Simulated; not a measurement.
Cell and atoms:

```
CELL_PARAMETERS angstrom
3.80989 0.00000 0.00000
0.00000 3.80989 0.00000
0.00000 0.00000 5.38800
ATOMIC_POSITIONS crystal
Cd 0.50000 0.50000 0.48144
F 0.00000 0.50000 0.75000
F 0.00000 0.50000 0.25000
Cd 0.00000 0.00000 0.98144
F 0.50000 0.00000 0.25000
F 0.50000 0.00000 0.75000
```

Characterise the structure given above.

Answer. Formula: CdF2. It belongs to space group I4mm (No. 107) and has a body-centred tetragonal lattice. The cell holds 6 atoms (2 Cd, 4 F), Z = 2. The coordination shell of Cd holds eight F in a cubic arrangement at 2.28 to 2.39 Å. Each F atom is coordinated by four Cd in a tetrahedral arrangement at 2.28 to 2.39 Å. The bonds build a three-dimensional framework.

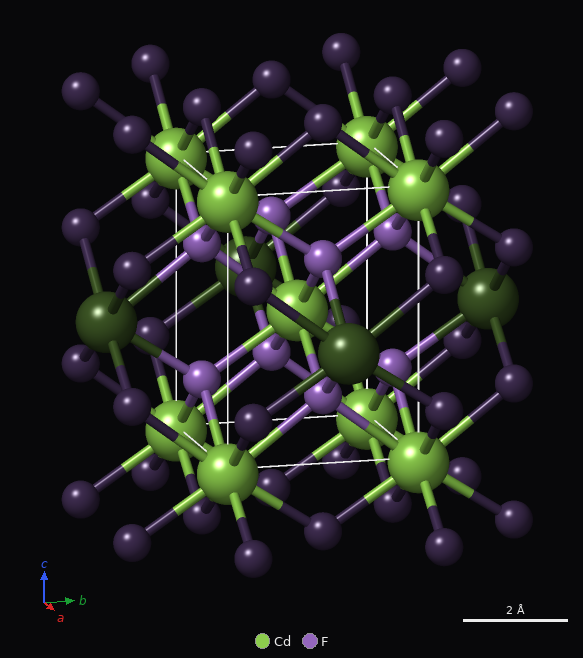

We look at a ball-and-stick model of the crystal slightly off an axis. Atoms at the boundary of the conventional unit cell (the box) are drawn once for each face, edge or corner they touch. Bonded neighbours in the next cells are drawn too, in fainter colours.

The starting point was a structure as deposited in the Crystallography Open Database. The cell was then strained or its atoms displaced on purpose. The program was used for an electronic-structure calculation on it.

Time and hardware: the PBEsol single point behind this (3 atoms in its input) took 3.3 s on one thread (processor not recorded). The program was a development build.
